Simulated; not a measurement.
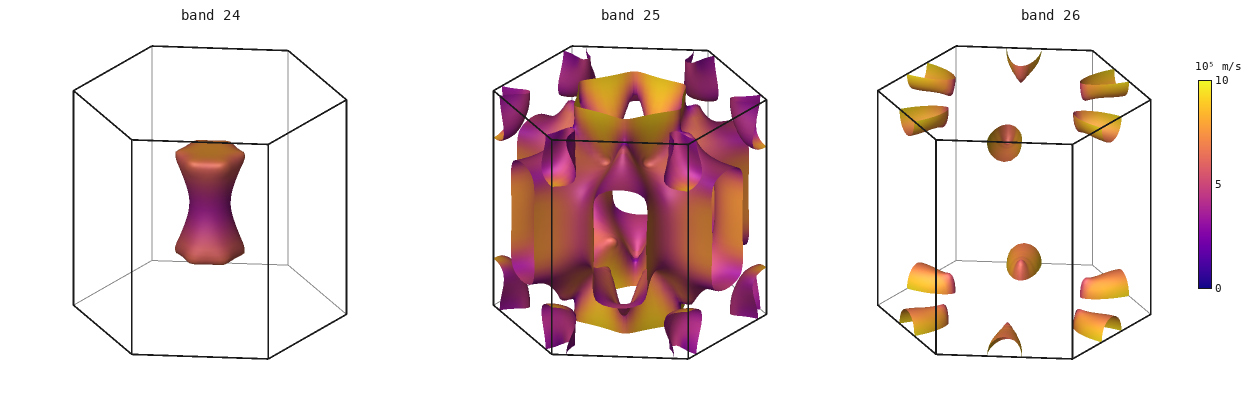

Fermi surface of LaCu2 (space group P6/mmm, No. 191), coloured by the Fermi speed.

Method: DFT LDA, scalar-relativistic, plane waves, PAW; levels and slopes on a dense k mesh at the converged density. No spin polarisation. Mesh 30×30×24, interpolated with the band slopes. Cell and positions as given, without relaxation (residual pressure −6 GPa).

Q: How fast are the electrons on each sheet?

A: Band 24: 3.8 to 8.2 × 10⁵ m/s over most of the sheet, 5.5 × 10⁵ m/s on average over states. Band 25: 3.7 to 8.5 × 10⁵ m/s over most of the sheet, 5.3 × 10⁵ m/s on average over states. Band 26: 6.1 to 9.2 × 10⁵ m/s over most of the sheet, 7.5 × 10⁵ m/s on average over states.

Q: Which of these bands adds most to the density of states at the Fermi level?

A: Band 25, with 1.5 of 1.8 states/eV per cell.

Spin-orbit coupling is left out; with La it can split, shift or remove sheets.

Cost: the run behind this (3 atoms in its input) took 1.9 min of wall time on one thread of Arm Neoverse V1, with a peak memory of 1.2 GiB. The host was shared, so the time is rough. The program was a development build.
